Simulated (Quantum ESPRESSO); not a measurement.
# Electronic-structure run of W (part 2 of 2)

Continued. System: W (Im-3m, 1 atom in the cell). Method: Kohn-Sham DFT of a periodic cell, PBE, PseudoDojo 0.4.1 SR PBE standard, no spin polarisation (Quantum ESPRESSO 7.5); cutoff 1006.82 eV, 12×12×12 k-mesh, fermi-dirac of 0.05 eV. The structure derives from an entry of the Crystallography Open Database.

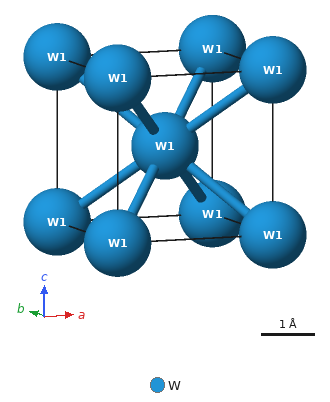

*The structure as given in the input (ball-and-stick view of the cell 2 times as large as that of the calculation, set on its symmetry axes, seen slightly off an axis; atoms are numbered from 1 in the order of the input). An atom can appear more than once, as a periodic image.*

**Log, continued**
```
   -51.5176 -16.2565 -15.6323 -15.3752  17.7113  19.1734  20.0984  24.9501
    25.6008  29.4826  33.8181  36.5250  37.9446

          k = 0.4330 0.3608 0.2165 (  1157 PWs)   bands (ev):

   -51.5046 -16.2965 -15.7486 -15.3868  17.7076  19.0378  21.1750  25.1318
    25.7570  31.0021  31.7005  35.5583  37.6173

          k = 0.0000-0.0722 0.2165 (  1143 PWs)   bands (ev):

   -51.6011 -15.5505 -15.3413 -15.2783  14.4653  20.8829  21.0990  22.4757
    23.1577  25.4113  38.5622  39.5985  39.6657

          k = 0.4330 0.2887 0.2887 (  1156 PWs)   bands (ev):

   -51.5040 -16.2193 -15.8027 -15.4289  18.1879  19.3826  20.2272  25.2256
    25.7057  31.2914  31.7038  35.8237  37.4050

          k = 0.5052 0.3608 0.2887 (  1158 PWs)   bands (ev):

   -51.4990 -16.1542 -15.9217 -15.4442  18.2378  19.5041  20.4758  25.4027
    25.7187  30.3749  32.7839  34.8311  37.6515

          k = 0.0000-0.1443 0.2887 (  1141 PWs)   bands (ev):

   -51.5681 -15.8663 -15.4481 -15.2779  15.6253  20.3060  20.6507  23.2424
    23.9690  25.6058  37.3606  39.4047  41.8652

          k = 0.0722-0.0722 0.2887 (  1143 PWs)   bands (ev):

   -51.5731 -15.7668 -15.4305 -15.3317  15.4968  20.6311  20.7833  22.6848
    23.4961  25.7414  38.0766  39.6202  41.2958

          k =-0.0000-0.2165 0.3608 (  1144 PWs)   bands (ev):

   -51.5350 -16.1716 -15.5529 -15.2761  16.4411  19.7861  20.6979  23.8445
    25.7753  25.8506  35.6394  37.7550  42.7222

          k = 0.0722-0.1443 0.3608 (  1140 PWs)   bands (ev):

   -51.5406 -16.0362 -15.5512 -15.3443  16.5679  19.9863  20.5341  23.0409
    25.1253  25.9722  36.3142  39.5005  42.3619

          k = 0.0000-0.2887 0.4330 (  1153 PWs)   bands (ev):

   -51.5107 -16.3883 -15.6283 -15.2747  16.5977  19.4364  21.5136  24.1762
    26.2878  27.7219  34.2956  35.8119  40.1294

          k = 0.0722-0.2165 0.4330 (  1147 PWs)   bands (ev):

   -51.5124 -16.2672 -15.6588 -15.3450  17.0646  19.7333  20.5887  23.6591
    25.9422  27.4183  34.8716  37.6783  40.5343

          k = 0.1443-0.1443 0.4330 (  1153 PWs)   bands (ev):

   -51.5130 -16.1895 -15.6994 -15.3765  17.4598  19.3685  20.6361  23.3513
    25.5859  27.5024  35.1446  38.9821  40.4579

          k =-0.8660-0.3608-0.3608 (  1148 PWs)   bands (ev):

   -51.5018 -16.4663 -15.6557 -15.2742  16.5658  19.3141  22.0881  24.0263
    26.8399  28.6309  33.4631  35.1874  38.8837

          k =-0.7939-0.2887-0.3608 (  1151 PWs)   bands (ev):

   -51.4961 -16.3985 -15.7207 -15.3440  17.0559  19.6329  21.0584  23.6850
    26.8105  29.1043  33.3277  36.4653  38.8133

          k =-0.7217-0.2165-0.3608 (  1149 PWs)   bands (ev):

   -51.4927 -16.2864 -15.8343 -15.3853  17.8248  19.3269  20.4887  23.8942
    25.8589  29.7450  33.3663  37.2474  39.6464

          k =-0.7217-0.2887-0.2887 (  1157 PWs)   bands (ev):

   -51.4853 -16.3177 -15.8888 -15.3869  17.8112  19.6018  20.2655  23.9985
    26.3940  31.1760  32.0567  36.1614  39.6037

          k =-0.6495-0.2165-0.2887 (  1154 PWs)   bands (ev):

   -51.4814 -16.2181 -16.0259 -15.3979  18.5129  19.1791  19.8674  24.7674
    25.6692  31.4539  32.5132  35.2968  41.2088

          k = 0.2887 0.2887 0.2887 (  1151 PWs)   bands (ev):

   -51.5209 -16.2250 -15.5053 -15.5053  18.3459  19.1893  19.1893  25.3465
    25.3465  29.6227  34.2363  36.9897  36.9897

          k = 0.3608 0.3608 0.2887 (  1151 PWs)   bands (ev):

   -51.5068 -16.2109 -15.6949 -15.5253  18.6301  19.0641  20.0362  25.4747
    25.7002  31.2704  31.7868  36.0852  36.4149

          k = 0.4330 0.4330 0.2887 (  1154 PWs)   bands (ev):

   -51.5017 -16.1738 -15.7968 -15.5326  18.5425  19.0301  20.7333  25.5290
    25.8085  30.3191  32.4250  35.7523  36.1351

          k = 0.0000 0.0000 0.2887 (  1164 PWs)   bands (ev):

   -51.5782 -15.6159 -15.4232 -15.4232  15.3113  21.3620  21.3620  21.8056
    22.5234  25.8699  38.8538  40.2336  40.9737

          k = 0.4330 0.3608 0.3608 (  1154 PWs)   bands (ev):

   -51.5007 -16.0725 -15.8403 -15.6183  18.8878  19.5194  20.0398  25.7099
    25.7984  29.8009  33.3041  35.0316  36.1211

          k = 0.0000-0.0722 0.3608 (  1150 PWs)   bands (ev):

   -51.5468 -15.8554 -15.5331 -15.4611  16.4099  20.4654  21.1367  22.1085
    23.7322  26.0365  37.0869  40.8694  42.4444

          k =-0.0000-0.1443 0.4330 (  1150 PWs)   bands (ev):

   -51.5153 -16.1277 -15.6409 -15.4562  17.2244  19.8399  20.7143  22.9208
    25.5856  26.2197  35.9202  39.6760  41.5076

          k = 0.0722-0.0722 0.4330 (  1150 PWs)   bands (ev):

   -51.5163 -16.0308 -15.6612 -15.5177  17.3637  19.5856  21.3387  22.4294
    24.8902  26.2110  36.4045  40.8812  41.8779

          k = 0.0000-0.2165 0.5052 (  1153 PWs)   bands (ev):

   -51.4921 -16.3256 -15.7186 -15.4483  17.3388  20.0792  20.4066  23.0864
    27.3515  27.4908  34.4844  38.0721  39.0438

          k = 0.0722-0.1443 0.5052 (  1147 PWs)   bands (ev):

   -51.4899 -16.2101 -15.7818 -15.5215  17.8781  19.1426  21.0431  23.0995
    25.8646  27.6744  35.3479  38.9458  40.0117

          k =-0.8660-0.2887-0.2887 (  1140 PWs)   bands (ev):

   -51.4836 -16.3972 -15.7467 -15.4450  17.2670  20.2968  20.3850  22.8827
    28.4386  28.5152  33.1451  37.7376  37.8289

          k =-0.7939-0.2165-0.2887 (  1156 PWs)   bands (ev):

   -51.4745 -16.3174 -15.8507 -15.5173  17.7783  19.4846  20.6072  23.1835
    27.1303  29.7579  33.2101  37.0617  39.6327

          k =-0.7217-0.1443-0.2887 (  1158 PWs)   bands (ev):

   -51.4712 -16.2386 -15.9508 -15.5323  18.5030  18.6019  20.5502  24.1209
    25.9413  30.1090  33.5167  36.7271  40.8580

          k =-0.7217-0.2165-0.2165 (  1159 PWs)   bands (ev):

   -51.4644 -16.2275 -16.0377 -15.5321  18.3724  18.9754  20.0475  24.6081
    26.2929  31.8459  32.2853  35.1134  41.8467

          k = 0.4330 0.4330 0.4330 (  1160 PWs)   bands (ev):

   -51.4995 -15.8540 -15.8540 -15.8540  19.5852  19.5852  19.5852  25.8515
    25.8515  29.1664  34.7830  34.7830  34.7830

          k = 0.0000 0.0000 0.4330 (  1136 PWs)   bands (ev):

   -51.5176 -15.8966 -15.6472 -15.6472  17.3367  19.7400  22.0188  22.0188
    23.9140  26.0473  36.9974  41.9415  41.9417

          k =-0.0000-0.0722 0.5052 (  1159 PWs)   bands (ev):

   -51.4882 -16.0731 -15.7590 -15.6894  17.9578  18.8979  22.1118  22.6751
    25.3344  26.3002  36.9661  39.9101  40.1519

          k = 0.0000-0.1443 0.5774 (  1150 PWs)   bands (ev):

   -51.4667 -16.2390 -15.8395 -15.6785  17.8806  18.7644  21.9393  22.7931
    27.1990  27.9561  34.8847  37.5205  40.0196

          k = 0.0722-0.0722 0.5774 (  1154 PWs)   bands (ev):

   -51.4638 -16.1599 -15.8952 -15.7288  18.1858  18.2284  22.1337  23.6416
    25.9789  27.7750  35.8456  37.5947  40.0914

          k =-0.8660-0.2165-0.2165 (  1152 PWs)   bands (ev):

   -51.4587 -16.3013 -15.8687 -15.6718  17.7124  18.8691  21.8619  22.6724
    28.1858  29.8010  32.7057  36.3229  40.5164

          k =-0.7939-0.1443-0.2165 (  1156 PWs)   bands (ev):

   -51.4496 -16.2241 -15.9842 -15.7241  17.8340  18.2731  21.8382  24.2109
    27.0357  30.2382  33.1611  35.4770  41.5751

          k =-0.7217-0.1443-0.1443 (  1156 PWs)   bands (ev):

   -51.4434 -16.1359 -16.1359 -15.7241  17.9478  17.9478  21.6353  26.0234
    26.0234  31.9280  33.0786  33.0786  43.9447

          k =-0.0000-0.0000 0.5774 (  1152 PWs)   bands (ev):

   -51.4611 -16.0581 -15.8747 -15.8747  18.0464  18.1001  23.4666  23.4666
    25.5761  26.5685  37.8402  37.8402  38.7986

          k = 0.0000-0.0722 0.6495 (  1153 PWs)   bands (ev):

   -51.4411 -16.1524 -15.9579 -15.9002  17.5748  17.8160  23.8756  24.0227
    26.9606  28.2321  34.8296  35.6192  40.6580

          k =-0.8660-0.1443-0.1443 (  1148 PWs)   bands (ev):

   -51.4338 -16.2039 -15.9880 -15.8916  17.3924  17.7013  23.8948  24.0817
    27.9436  30.4932  32.1705  34.4403  41.9598

          k =-0.7939-0.0722-0.1443 (  1158 PWs)   bands (ev):

   -51.4280 -16.1528 -16.0680 -15.9173  17.2924  17.4224  23.8859  25.7911
    27.1387  30.4354  32.8250  33.4354  41.5984

          k = 0.0000 0.0000 0.7217 (  1164 PWs)   bands (ev):

   -51.4223 -16.1036 -16.0429 -16.0429  17.0676  17.2217  25.7027  25.7027
    27.0713  28.9590  33.5224  33.5224  40.2892

          k =-0.8660-0.0722-0.0722 (  1158 PWs)   bands (ev):

   -51.4155 -16.1315 -16.0738 -16.0483  16.9111  16.9671  26.1753  26.2915
    27.7723  30.7381  31.4505  32.2810  39.8990

          k =-0.8660-0.8660-0.8660 (  1168 PWs)   bands (ev):

   -51.4088 -16.1048 -16.1048 -16.1048  16.7166  16.7166  27.7108  27.7108
    27.7108  30.7850  30.7850  30.7850  38.6560

     the Fermi energy is    22.4623 ev

!    total energy              =    -151.70571829 Ry
     estimated scf accuracy    <          1.3E-10 Ry
     smearing contrib. (-TS)   =      -0.00035387 Ry
     internal energy E=F+TS    =    -151.70536442 Ry

     The total energy is F=E-TS. E is the sum of the following terms:
     one-electron contribution =     -15.29057891 Ry
     hartree contribution      =      16.02017061 Ry
     xc contribution           =     -33.16365824 Ry
     ewald contribution        =    -119.27129788 Ry

     convergence has been achieved in   8 iterations

     Forces acting on atoms (cartesian axes, Ry/au):

     atom    1 type  1   force =     0.00000000    0.00000000    0.00000000

     Total force =     0.000000     Total SCF correction =     0.000000

     Computing stress (Cartesian axis) and pressure

          total   stress  (Ry/bohr**3)                   (kbar)     P=       59.24
   0.00040270   0.00000000   0.00000000           59.24        0.00        0.00
   0.00000000   0.00040270   0.00000000            0.00       59.24        0.00
   0.00000000   0.00000000   0.00040270            0.00        0.00       59.24

=------------------------------------------------------------------------------=
   JOB DONE.
=------------------------------------------------------------------------------=
```

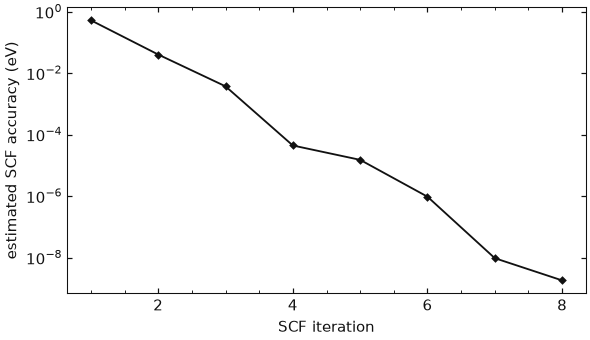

*Convergence of the self-consistent field: estimated SCF accuracy against the iteration.*

The field takes 8 iterations in all.

This output came from the following input.

**The input**
```
&CONTROL
  calculation = 'scf'
  prefix = 'pwscf'
  outdir = './tmp'
  pseudo_dir = './pseudo'
  tprnfor = .true.
  tstress = .true.
  disk_io = 'low'
/
&SYSTEM
  ibrav = 0
  nat = 1
  ntyp = 1
  ecutwfc = 74
  nbnd = 13
  occupations = 'smearing'
  smearing = 'fd'
  degauss = 0.00367493
/
&ELECTRONS
  conv_thr = 2d-10
  electron_maxstep = 120
  mixing_beta = 0.5
/
ATOMIC_SPECIES
W    183.8400 W.upf
CELL_PARAMETERS bohr
  -2.9901986847    2.9901986847    2.9901986847
   2.9901986847   -2.9901986847    2.9901986847
   2.9901986847    2.9901986847   -2.9901986847
ATOMIC_POSITIONS bohr
W      0.0000000000    0.0000000000    0.0000000000
K_POINTS automatic
12 12 12 0 0 0
```

**File bands.in**
```
&CONTROL
  calculation = 'bands'
  prefix = 'pwscf'
  outdir = './tmp'
  pseudo_dir = './pseudo'
  disk_io = 'low'
  verbosity = 'high'
/
&SYSTEM
  ibrav = 0
  nat = 1
  ntyp = 1
  ecutwfc = 74
  nbnd = 13
  occupations = 'smearing'
  smearing = 'fd'
  degauss = 0.00367493
/
&ELECTRONS
  conv_thr = 1d-08
  electron_maxstep = 120
  mixing_beta = 0.5
  diago_full_acc = .true.
  startingwfc = 'random'
/
ATOMIC_SPECIES
W    183.8400 W.upf
CELL_PARAMETERS bohr
  -2.9901986847    2.9901986847    2.9901986847
   2.9901986847   -2.9901986847    2.9901986847
   2.9901986847    2.9901986847   -2.9901986847
ATOMIC_POSITIONS bohr
W      0.0000000000    0.0000000000    0.0000000000
K_POINTS crystal
60
 0.0000000000  0.0000000000  0.0000000000 1
 0.0416666667 -0.0416666667  0.0416666667 1
 0.0833333333 -0.0833333333  0.0833333333 1
 0.1250000000 -0.1250000000  0.1250000000 1
 0.1666666667 -0.1666666667  0.1666666667 1
 0.2083333333 -0.2083333333  0.2083333333 1
 0.2500000000 -0.2500000000  0.2500000000 1
 0.2916666667 -0.2916666667  0.2916666667 1
 0.3333333333 -0.3333333333  0.3333333333 1
 0.3750000000 -0.3750000000  0.3750000000 1
 0.4166666667 -0.4166666667  0.4166666667 1
 0.4583333333 -0.4583333333  0.4583333333 1
 0.5000000000 -0.5000000000  0.5000000000 1
 0.4375000000 -0.4375000000  0.5000000000 1
 0.3750000000 -0.3750000000  0.5000000000 1
 0.3125000000 -0.3125000000  0.5000000000 1
 0.2500000000 -0.2500000000  0.5000000000 1
 0.1875000000 -0.1875000000  0.5000000000 1
 0.1250000000 -0.1250000000  0.5000000000 1
 0.0625000000 -0.0625000000  0.5000000000 1
 0.0000000000  0.0000000000  0.5000000000 1
 0.0000000000  0.0000000000  0.4444444444 1
 0.0000000000  0.0000000000  0.3888888889 1
 0.0000000000  0.0000000000  0.3333333333 1
 0.0000000000  0.0000000000  0.2777777778 1
 0.0000000000  0.0000000000  0.2222222222 1
 0.0000000000  0.0000000000  0.1666666667 1
 0.0000000000  0.0000000000  0.1111111111 1
 0.0000000000  0.0000000000  0.0555555556 1
 0.0000000000  0.0000000000  0.0000000000 1
 0.0227272727  0.0227272727  0.0227272727 1
 0.0454545455  0.0454545455  0.0454545455 1
 0.0681818182  0.0681818182  0.0681818182 1
 0.0909090909  0.0909090909  0.0909090909 1
 0.1136363636  0.1136363636  0.1136363636 1
 0.1363636364  0.1363636364  0.1363636364 1
 0.1590909091  0.1590909091  0.1590909091 1
 0.1818181818  0.1818181818  0.1818181818 1
 0.2045454545  0.2045454545  0.2045454545 1
 0.2272727273  0.2272727273  0.2272727273 1
 0.2500000000  0.2500000000  0.2500000000 1
 0.2708333333  0.1875000000  0.2708333333 1
 0.2916666667  0.1250000000  0.2916666667 1
 0.3125000000  0.0625000000  0.3125000000 1
 0.3333333333  0.0000000000  0.3333333333 1
 0.3541666667 -0.0625000000  0.3541666667 1
 0.3750000000 -0.1250000000  0.3750000000 1
 0.3958333333 -0.1875000000  0.3958333333 1
 0.4166666667 -0.2500000000  0.4166666667 1
 0.4375000000 -0.3125000000  0.4375000000 1
 0.4583333333 -0.3750000000  0.4583333333 1
 0.4791666667 -0.4375000000  0.4791666667 1
 0.5000000000 -0.5000000000  0.5000000000 1
 0.2500000000  0.2500000000  0.2500000000 1
 0.2083333333  0.2083333333  0.2916666667 1
 0.1666666667  0.1666666667  0.3333333333 1
 0.1250000000  0.1250000000  0.3750000000 1
 0.0833333333  0.0833333333  0.4166666667 1
 0.0416666667  0.0416666667  0.4583333333 1
 0.0000000000  0.0000000000  0.5000000000 1
```

Launched with:
```bash
OMP_NUM_THREADS=1 pw.x -in pw.in > pw.out
OMP_NUM_THREADS=1 pw.x -in bands.in > bands.out
```

**Key numbers**

| quantity | value |
| --- | --- |
| outcome | converged |
| space group (tolerance 0.01 Å) | Im-3m (229) |
| electrons treated | 14 |
| free energy | −2064.0614 eV |
| Fermi energy | 22.462 eV |
| gap on the k-point mesh | none (metallic) |
| pressure | 5.92 GPa |
| largest force (length of the vector) | under 0.001 eV/Å |
| hardware | 1 thread of Arm Neoverse V1, 24 GiB of memory available, shared host |
| wall time | 27 s |
| peak memory | 0.09 GiB |

**Notes**

Spin–orbit coupling is left out, which matters for W. The cell is under a pressure of 5.9 GPa at this level, so it is not at its volume of zero pressure.
